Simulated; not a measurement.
**Ta₁₆H₃N: geometry relaxation (part 5 of 5)**

Ta₁₆H₃N (slab, 20 atoms in the cell); DFT PBE+D3(BJ), scalar-relativistic, plane waves, PAW, no spin polarisation; cutoff 420 eV, 3×3×1 k-mesh, Gaussian smearing of 0.1 eV. The structure derives from an entry of the Crystallography Open Database. The input holds or restrains some coordinates. It belongs to a series of runs on one base structure; here: 1 NH3 a cell, tilted, over a top Ta site.

Geometry of the input (Å; fractional positions):
```
5.9137  0.0000  0.0000
0.0000  5.9137  0.0000
0.0000  0.0000  25.3551
Ta 0.2500  0.2500  0.3155
Ta 0.2500  0.7500  0.3155
Ta 0.7500  0.2500  0.3155
Ta 0.7500  0.7500  0.3155
Ta 0.5000  0.5000  0.3980
Ta 0.5000  0.0000  0.3980
Ta 0.0000  0.5000  0.3980
Ta 0.0000  0.0000  0.3980
Ta 0.7500  0.7500  0.4860
Ta 0.7500  0.2500  0.4860
Ta 0.2500  0.7500  0.4860
Ta 0.2500  0.2500  0.4860
Ta 0.0000  0.0000  0.5659
Ta 0.0000  0.5000  0.5659
Ta 0.5000  0.0000  0.5659
Ta 0.5000  0.5000  0.5659
N  0.0372  0.0649  0.7054
H  0.0000  0.0000  0.6681
H  -0.0668  0.2057  0.7108
H  0.2031  0.1249  0.7038
```

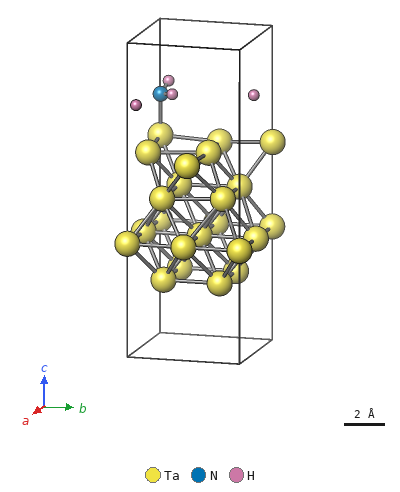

Fig. 1: The geometry at step 29 of the log (ball-and-stick view of the cell of the calculation, with the vacuum cut short, seen slightly off an axis).

**Trajectory as extended XYZ, continued**
```
20
Lattice="5.9137 0.0000 0.0000 0.0000 5.9137 0.0000 0.0000 0.0000 25.3551" Properties=species:S:1:pos:R:3:forces:R:3 step=24 energy=-159343.31507
Ta    1.4784    1.4784    8.0000    0.1472  -0.0508   0.3430
Ta    1.4784    4.4353    8.0000   -0.1281  -0.0118   0.3874
Ta    4.4353    1.4784    8.0000    0.2019   0.0074   0.3483
Ta    4.4353    4.4353    8.0000   -0.1991  -0.0486   0.3150
Ta    2.9568    2.9568   10.0908    0.0788  -0.0816  -0.4556
Ta    2.9568    0.0000   10.0908   -0.1995   0.0848  -0.4980
Ta    0.0000    2.9568   10.0908    0.1182   0.0716  -0.2036
Ta    0.0000    0.0000   10.0908   -0.0179   0.0206  -0.2231
Ta    4.1541    4.4810   12.2863   -0.0174   0.0057  -0.0209
Ta    4.7634    1.5212   12.3132   -0.0039   0.0047   0.0031
Ta    1.1864    4.5102   12.3323    0.0094  -0.0116  -0.0109
Ta    1.7642    1.5051   12.3228   -0.0001   0.0028  -0.0015
Ta    0.2942    0.3101   14.5309    0.0031  -0.0074   0.0400
Ta   -0.2719    3.3055   14.3037    0.0061  -0.0127  -0.0048
Ta    3.2975    0.1437   14.2850    0.0003   0.0027   0.0016
Ta    2.7009    3.0658   14.3184   -0.0009   0.0260   0.0020
N     0.5615    0.4699   16.8056   -0.0930  -0.0524   0.0947
H     0.8184   -0.4396   17.2066   -0.0260   0.0755  -0.0453
H    -0.3087    0.8032   17.2400    0.1156  -0.0423  -0.0678
H     1.3116    1.1443   16.9910    0.0050   0.0175  -0.0035
20
Lattice="5.9137 0.0000 0.0000 0.0000 5.9137 0.0000 0.0000 0.0000 25.3551" Properties=species:S:1:pos:R:3:forces:R:3 step=25 energy=-159343.31581
Ta    1.4784    1.4784    8.0000    0.1558  -0.0558   0.3512
Ta    1.4784    4.4353    8.0000   -0.1201  -0.0127   0.3811
Ta    4.4353    1.4784    8.0000    0.1971  -0.0001   0.3323
Ta    4.4353    4.4353    8.0000   -0.2025  -0.0503   0.3123
Ta    2.9568    2.9568   10.0908    0.0557  -0.0935  -0.4464
Ta    2.9568    0.0000   10.0908   -0.2234   0.1153  -0.4960
Ta    0.0000    2.9568   10.0908    0.1433   0.0535  -0.2096
Ta    0.0000    0.0000   10.0908   -0.0254   0.0363  -0.2515
Ta    4.1468    4.4876   12.2820    0.0280   0.0068   0.0154
Ta    4.7657    1.5204   12.3063    0.0200  -0.0182   0.0035
Ta    1.1865    4.5129   12.3248   -0.0296   0.0706   0.0470
Ta    1.7694    1.5117   12.3317    0.0026  -0.0633  -0.0292
Ta    0.3045    0.2890   14.5429    0.0124  -0.0338   0.0011
Ta   -0.2610    3.2816   14.2895    0.0031  -0.0176   0.0368
Ta    3.3209    0.1656   14.2875   -0.0103   0.0334  -0.0011
Ta    2.7055    3.0947   14.3181   -0.0082   0.0292  -0.0057
N     0.6218    0.4243   16.8100   -0.1238  -0.0962   0.1566
H     0.9303   -0.4823   17.1870   -0.0593   0.1515  -0.0764
H    -0.2534    0.7101   17.2736    0.2006  -0.0603  -0.1170
H     1.3467    1.1281   16.9905   -0.0171   0.0062  -0.0032
20
Lattice="5.9137 0.0000 0.0000 0.0000 5.9137 0.0000 0.0000 0.0000 25.3551" Properties=species:S:1:pos:R:3:forces:R:3 step=26 energy=-159343.31531 accepted=F
Ta    1.4784    1.4784    8.0000    0.1650  -0.0584   0.3523
Ta    1.4784    4.4353    8.0000   -0.1110  -0.0180   0.3445
Ta    4.4353    1.4784    8.0000    0.1726  -0.0266   0.2891
Ta    4.4353    4.4353    8.0000   -0.2145  -0.0443   0.3315
Ta    2.9568    2.9568   10.0908    0.0284  -0.0292  -0.2976
Ta    2.9568    0.0000   10.0908   -0.1805   0.0771  -0.4629
Ta    0.0000    2.9568   10.0908    0.2302   0.0950  -0.1560
Ta    0.0000    0.0000   10.0908   -0.0672   0.0205  -0.3276
Ta    4.1446    4.5068   12.2935   -0.0907  -0.0895  -0.0722
Ta    4.7892    1.5118   12.3003   -0.1313   0.0558   0.0627
Ta    1.1627    4.5475   12.3430    0.1111  -0.2525  -0.1684
Ta    1.7877    1.5016   12.3327    0.0262   0.1922   0.1163
Ta    0.3274    0.2326   14.5569   -0.0181   0.0357   0.1215
Ta   -0.2507    3.2257   14.2978    0.0184  -0.0920  -0.1133
Ta    3.3574    0.2292   14.2990    0.0303   0.0537  -0.0200
Ta    2.6975    3.1602   14.3050    0.0156   0.0910   0.0330
N     0.7176    0.3470   16.8080   -0.0949  -0.2036   0.3371
H     1.1105   -0.5480   17.1513   -0.1658   0.3653  -0.1420
H    -0.1669    0.5524   17.3088    0.4054  -0.0757  -0.2259
H     1.3950    1.1034   16.9816   -0.1292  -0.0968  -0.0012
20
Lattice="5.9137 0.0000 0.0000 0.0000 5.9137 0.0000 0.0000 0.0000 25.3551" Properties=species:S:1:pos:R:3:forces:R:3 step=27 energy=-159343.32554
Ta    1.4784    1.4784    8.0000    0.1605  -0.0606   0.3590
Ta    1.4784    4.4353    8.0000   -0.1067  -0.0140   0.3551
Ta    4.4353    1.4784    8.0000    0.1794  -0.0202   0.3034
Ta    4.4353    4.4353    8.0000   -0.2082  -0.0476   0.3206
Ta    2.9568    2.9568   10.0908    0.0397  -0.0595  -0.3613
Ta    2.9568    0.0000   10.0908   -0.1999   0.0981  -0.4431
Ta    0.0000    2.9568   10.0908    0.1961   0.0530  -0.1985
Ta    0.0000    0.0000   10.0908   -0.0544   0.0370  -0.3005
Ta    4.1467    4.4984   12.2905   -0.0546  -0.0314  -0.0379
Ta    4.7752    1.5139   12.3008   -0.0222   0.0003   0.0198
Ta    1.1760    4.5283   12.3289    0.0331  -0.0302  -0.0305
Ta    1.7811    1.5141   12.3399   -0.0056   0.0024  -0.0018
Ta    0.3208    0.2410   14.5486   -0.0204   0.0093   0.0658
Ta   -0.2491    3.2330   14.2873    0.0180  -0.0627  -0.0280
Ta    3.3439    0.2176   14.2936    0.0305   0.0566  -0.0114
Ta    2.7022    3.1534   14.3164   -0.0022   0.0892   0.0103
N     0.6731    0.3818   16.8041   -0.0294  -0.1078   0.1492
H     1.0177   -0.5158   17.1713   -0.0585   0.1464  -0.0686
H    -0.2067    0.6325   17.2767    0.1634  -0.0327  -0.0955
H     1.3746    1.1117   16.9805   -0.0584  -0.0257  -0.0063
20
Lattice="5.9137 0.0000 0.0000 0.0000 5.9137 0.0000 0.0000 0.0000 25.3551" Properties=species:S:1:pos:R:3:forces:R:3 step=28 energy=-159343.34523
Ta    1.4784    1.4784    8.0000    0.1666  -0.0683   0.3622
Ta    1.4784    4.4353    8.0000   -0.1019  -0.0174   0.3350
Ta    4.4353    1.4784    8.0000    0.1675  -0.0326   0.2914
Ta    4.4353    4.4353    8.0000   -0.2061  -0.0438   0.3249
Ta    2.9568    2.9568   10.0908   -0.0109  -0.0360  -0.3185
Ta    2.9568    0.0000   10.0908   -0.2077   0.1244  -0.4020
Ta    0.0000    2.9568   10.0908    0.2521   0.0547  -0.2356
Ta    0.0000    0.0000   10.0908   -0.0628   0.0496  -0.3913
Ta    4.1330    4.5047   12.2906    0.0225  -0.0384   0.0033
Ta    4.7765    1.5071   12.2871   -0.0437  -0.0117   0.0533
Ta    1.1698    4.5382   12.3218    0.0338  -0.0082  -0.0004
Ta    1.7874    1.5261   12.3539   -0.0227  -0.0299   0.0053
Ta    0.3328    0.1991   14.5637    0.0172  -0.0024  -0.0710
Ta   -0.2363    3.1799   14.2672   -0.0026  -0.1247   0.0426
Ta    3.3738    0.2789   14.2956   -0.0063   0.0699   0.0127
Ta    2.6973    3.2280   14.3214   -0.0090   0.1395  -0.0030
N     0.7258    0.3374   16.8067    0.0114  -0.1180   0.1865
H     1.1083   -0.5511   17.1630   -0.0836   0.2024  -0.0905
H    -0.1588    0.5521   17.2901    0.2002  -0.0239  -0.0991
H     1.4026    1.0938   16.9785   -0.1147  -0.0849  -0.0063
20
Lattice="5.9137 0.0000 0.0000 0.0000 5.9137 0.0000 0.0000 0.0000 25.3551" Properties=species:S:1:pos:R:3:forces:R:3 step=29 energy=-159343.36683
Ta    1.4784    1.4784    8.0000    0.1668  -0.0783   0.3512
Ta    1.4784    4.4353    8.0000   -0.1205  -0.0142   0.3285
Ta    4.4353    1.4784    8.0000    0.1538  -0.0273   0.2955
Ta    4.4353    4.4353    8.0000   -0.1907  -0.0432   0.3323
Ta    2.9568    2.9568   10.0908   -0.0581   0.0490  -0.2349
Ta    2.9568    0.0000   10.0908   -0.1642   0.1605  -0.2991
Ta    0.0000    2.9568   10.0908    0.2963   0.0588  -0.2889
Ta    0.0000    0.0000   10.0908   -0.0641   0.0525  -0.4740
Ta    4.1398    4.5173   12.3085    0.0136  -0.1128  -0.0308
Ta    4.7662    1.4994   12.2751    0.0079   0.0403   0.0569
Ta    1.1655    4.5366   12.3157    0.1795  -0.0873  -0.0231
Ta    1.7913    1.5394   12.3795   -0.0883  -0.0555  -0.0686
Ta    0.3569    0.1258   14.5528   -0.0450   0.0159  -0.0629
Ta   -0.2182    3.0826   14.2669   -0.0789  -0.0233   0.0418
Ta    3.4067    0.3690   14.3146   -0.0246   0.0253   0.0354
Ta    2.6907    3.3439   14.3311    0.0272   0.0591   0.0155
N     0.8004    0.2661   16.7873    0.0218  -0.1728   0.3395
H     1.2400   -0.6085   17.1280   -0.1811   0.3912  -0.1527
H    -0.0901    0.4274   17.2897    0.3642  -0.0216  -0.1633
H     1.4403    1.0609   16.9534   -0.2159  -0.2165   0.0001
20
Lattice="5.9137 0.0000 0.0000 0.0000 5.9137 0.0000 0.0000 0.0000 25.3551" Properties=species:S:1:pos:R:3:forces:R:3 step=30 energy=-159343.35850 accepted=F
Ta    1.4784    1.4784    8.0000    0.1222  -0.0557   0.3961
Ta    1.4784    4.4353    8.0000   -0.1059  -0.0117   0.3477
Ta    4.4353    1.4784    8.0000    0.1283   0.0023   0.3362
Ta    4.4353    4.4353    8.0000   -0.1293  -0.0169   0.3732
Ta    2.9568    2.9568   10.0908   -0.0794   0.0076  -0.3085
Ta    2.9568    0.0000   10.0908   -0.0201   0.1304  -0.2555
Ta    0.0000    2.9568   10.0908    0.1914  -0.0079  -0.4866
Ta    0.0000    0.0000   10.0908   -0.0536  -0.0206  -0.4270
Ta    4.1899    4.4854   12.3230   -0.0261   0.1391   0.0054
Ta    4.7177    1.4961   12.2892    0.0357  -0.0633  -0.1793
Ta    1.2264    4.4717   12.2977   -0.0887   0.0488   0.1199
Ta    1.7339    1.5151   12.3695    0.1421   0.0462  -0.0453
Ta    0.3159    0.0642   14.4740   -0.0347  -0.2090   0.1767
Ta   -0.2182    2.9887   14.2999   -0.1542   0.1823  -0.1671
Ta    3.3573    0.4074   14.3159    0.1146   0.0734  -0.0282
Ta    2.6939    3.4088   14.3323   -0.0044  -0.2099   0.0781
N     0.7726    0.2214   16.7186    0.0523  -0.0631   0.1806
H     1.2605   -0.6242   17.0475   -0.0962   0.1907  -0.0671
H    -0.1137    0.3318   17.2287    0.1528   0.0133  -0.0531
H     1.3666    1.0485   16.8878   -0.1475  -0.1767   0.0027
20
Lattice="5.9137 0.0000 0.0000 0.0000 5.9137 0.0000 0.0000 0.0000 25.3551" Properties=species:S:1:pos:R:3:forces:R:3 step=31 energy=-159343.38527
Ta    1.4784    1.4784    8.0000    0.1429  -0.0722   0.3702
Ta    1.4784    4.4353    8.0000   -0.1170  -0.0106   0.3410
Ta    4.4353    1.4784    8.0000    0.1494  -0.0080   0.3072
Ta    4.4353    4.4353    8.0000   -0.1654  -0.0278   0.3555
Ta    2.9568    2.9568   10.0908   -0.0875   0.0200  -0.2849
Ta    2.9568    0.0000   10.0908   -0.0904   0.1034  -0.2931
Ta    0.0000    2.9568   10.0908    0.2398   0.0411  -0.3876
Ta    0.0000    0.0000   10.0908   -0.0215  -0.0382  -0.4558
Ta    4.1554    4.4968   12.3173    0.0270   0.0042  -0.0174
Ta    4.7426    1.4902   12.2735    0.0078   0.0350   0.0450
Ta    1.1998    4.4949   12.3164   -0.0717  -0.0006  -0.0022
Ta    1.7595    1.5171   12.3674    0.0313   0.0046   0.0590
Ta    0.3287    0.0872   14.5282   -0.0149  -0.0432   0.0028
Ta   -0.2513    3.0482   14.2767    0.0035  -0.0405  -0.0136
Ta    3.3814    0.3835   14.3150   -0.0174   0.0210  -0.0304
Ta    2.6792    3.3504   14.3400    0.0070   0.0349   0.0017
N     0.7695    0.2373   16.7720    0.0243  -0.0500   0.0695
H     1.2253   -0.6205   17.1054   -0.0385   0.0904  -0.0412
H    -0.1120    0.3804   17.2782    0.0673   0.0102  -0.0305
H     1.3891    1.0410   16.9410   -0.0760  -0.0735   0.0050
20
Lattice="5.9137 0.0000 0.0000 0.0000 5.9137 0.0000 0.0000 0.0000 25.3551" Properties=species:S:1:pos:R:3:forces:R:3 step=32 energy=-159343.38775
Ta    1.4784    1.4784    8.0000    0.1326  -0.0661   0.3692
Ta    1.4784    4.4353    8.0000   -0.1147  -0.0110   0.3541
Ta    4.4353    1.4784    8.0000    0.1457   0.0032   0.3094
Ta    4.4353    4.4353    8.0000   -0.1503  -0.0203   0.3643
Ta    2.9568    2.9568   10.0908   -0.1191   0.0393  -0.2646
Ta    2.9568    0.0000   10.0908   -0.0715   0.1196  -0.2394
Ta    0.0000    2.9568   10.0908    0.2256   0.0313  -0.4295
Ta    0.0000    0.0000   10.0908   -0.0198  -0.0544  -0.4400
Ta    4.1632    4.4935   12.3257   -0.0311   0.0175  -0.0179
Ta    4.7313    1.4884   12.2744    0.0346  -0.0075  -0.0253
Ta    1.1969    4.4763   12.3177    0.0252   0.0178  -0.0255
Ta    1.7477    1.5142   12.3800    0.0090   0.0036  -0.0075
Ta    0.3100    0.0370   14.5220   -0.0033   0.0201   0.0055
Ta   -0.2631    3.0009   14.2871   -0.0010   0.0375   0.0023
Ta    3.3717    0.4163   14.3188   -0.0085  -0.0217   0.0324
Ta    2.6708    3.3940   14.3488   -0.0243  -0.0828   0.0060
N     0.7430    0.1870   16.7717    0.0154  -0.0044  -0.0084
H     1.2080   -0.6642   17.0998    0.0111  -0.0015  -0.0003
H    -0.1372    0.3185   17.2778   -0.0225   0.0129   0.0135
H     1.3513    0.9961   16.9468   -0.0333  -0.0330   0.0016
20
Lattice="5.9137 0.0000 0.0000 0.0000 5.9137 0.0000 0.0000 0.0000 25.3551" Properties=species:S:1:pos:R:3:forces:R:3 step=33 energy=-159343.39039
Ta    1.4784    1.4784    8.0000    0.1385  -0.0701   0.3675
Ta    1.4784    4.4353    8.0000   -0.1139  -0.0130   0.3469
Ta    4.4353    1.4784    8.0000    0.1507  -0.0005   0.3097
Ta    4.4353    4.4353    8.0000   -0.1571  -0.0197   0.3621
Ta    2.9568    2.9568   10.0908   -0.1058   0.0161  -0.2642
Ta    2.9568    0.0000   10.0908   -0.0858   0.1189  -0.2531
Ta    0.0000    2.9568   10.0908    0.2267   0.0196  -0.4129
Ta    0.0000    0.0000   10.0908   -0.0304  -0.0354  -0.4352
Ta    4.1563    4.4943   12.3212   -0.0298   0.0025  -0.0097
Ta    4.7374    1.4895   12.2794    0.0024  -0.0013  -0.0267
Ta    1.1911    4.4811   12.3165    0.0172   0.0227   0.0084
Ta    1.7527    1.5144   12.3790    0.0154  -0.0169  -0.0333
Ta    0.3065    0.0535   14.5240    0.0053  -0.0090   0.0289
Ta   -0.2634    3.0219   14.2867   -0.0041  -0.0117  -0.0089
Ta    3.3662    0.3964   14.3179   -0.0209   0.0155   0.0106
Ta    2.6689    3.3692   14.3445    0.0030  -0.0023   0.0128
N     0.7163    0.1821   16.7780    0.0101   0.0187  -0.0278
H     1.1887   -0.6659   17.1013    0.0232  -0.0365   0.0071
H    -0.1684    0.2992   17.2791   -0.0377   0.0055   0.0124
H     1.3133    0.9955   16.9653   -0.0069  -0.0029   0.0054
```

**Summary**

- outcome: converged under the restraints of the input
- electrons treated: 216
- free energy: −159343.3904 eV
- work function, top face: 2.62 eV
- work function, bottom face: 4.55 eV
- Fermi energy: 4.195 eV
- gap on the k-point mesh: none (metallic)
- final volume: 886.71 Å³
- work function (upper face): 2.62 eV
- largest force (length of the vector) at the end, held atoms and coordinates included: 0.471 eV/Å
- hardware: 4 threads of Intel Xeon (Granite Rapids), 32 GiB of memory available, shared host
- wall time: 5.5 min (CPU time 21 min)
- peak memory: 2.4 GiB

**Remarks**

Spin–orbit coupling is left out, which matters for Ta.
